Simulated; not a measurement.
A periodic structure is given below.

```
K
1.0
     5.25340    0.00000    0.00000
     0.00000    5.25340    0.00000
     0.00000    0.00000    5.25340
K
2
Direct
  0.00000 0.00000 0.00000
  0.50000 0.50000 0.50000
```

Question: Describe what this structure looks like.

Answer: The element is potassium. The structure has Im-3m (No. 229) symmetry and a body-centred cubic lattice. In terms of structure types, this is body-centred cubic (W type). The cell holds two atoms. Each K is bonded to eight K in a cubic arrangement at 4.55 Å. The bonds build a three-dimensional framework.

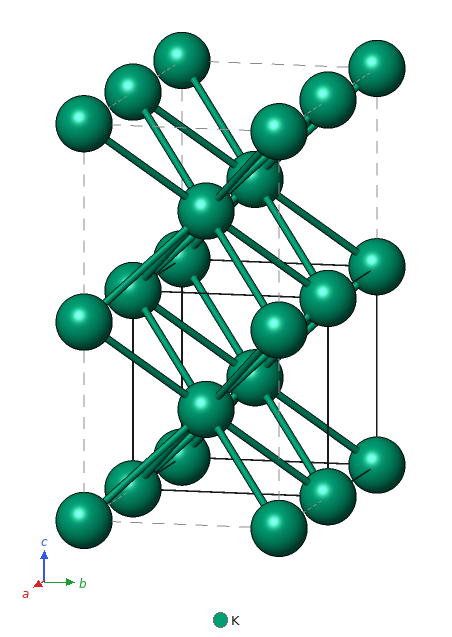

Structure drawing (ball-and-stick), viewed slightly off an axis. Solid lines give the conventional unit cell, repeated here 2×1×2 times.

The structure comes from a measured structure from the Crystallography Open Database. The cell was then strained or its atoms displaced on purpose. An electronic-structure calculation with the program was run on it.

Cost: the run behind this needed 2 s on one thread of Intel Xeon Platinum 8488C (Sapphire Rapids), with a peak memory of 0.22 GiB. The host was shared with other jobs. The program was a development build.
